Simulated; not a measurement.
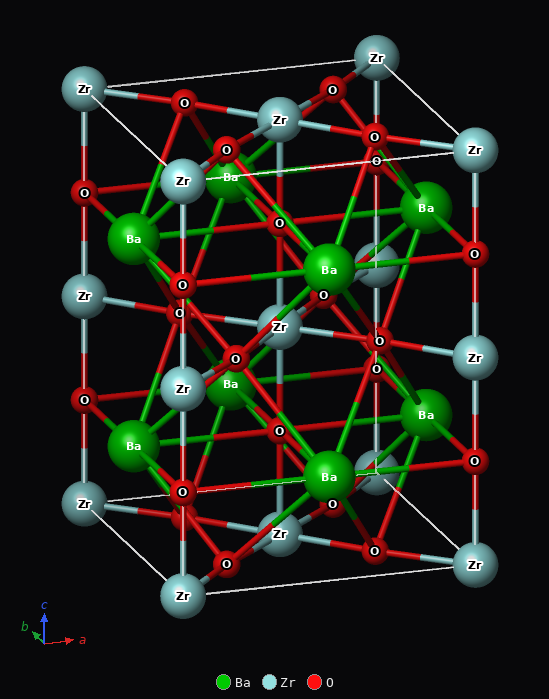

We look at a ball-and-stick model of the crystal slightly off an axis. The frame is the conventional unit cell; atoms at its boundary are shown with their periodic copies.

Bonds shown: Ba–O up to 3.64 Å, O–Zr up to 2.64 Å (cut-off distances).

The composition is BaZrO₃.

### What lies around O?

Four Ba and two Zr in a distorted octahedral arrangement.

### What are the neighbours of Zr?

Each Zr has six O in an octahedral arrangement.

### How do the bonded atoms link up through the crystal?

The bonds build a three-dimensional framework.

Source of the structure: a structure listed in the Materials Project. Earlier steps of the study may have refined or changed the cell and positions. It was run through an electronic-structure code as a DFT input.

The r2SCAN+rVV10 single point behind this (10 atoms in its input) took 22 s of wall time on 4 threads of Intel Xeon Platinum 8259CL (Skylake/Cascade Lake), with a peak memory of 1.4 GiB. The host was shared with other jobs. The program was a development build.
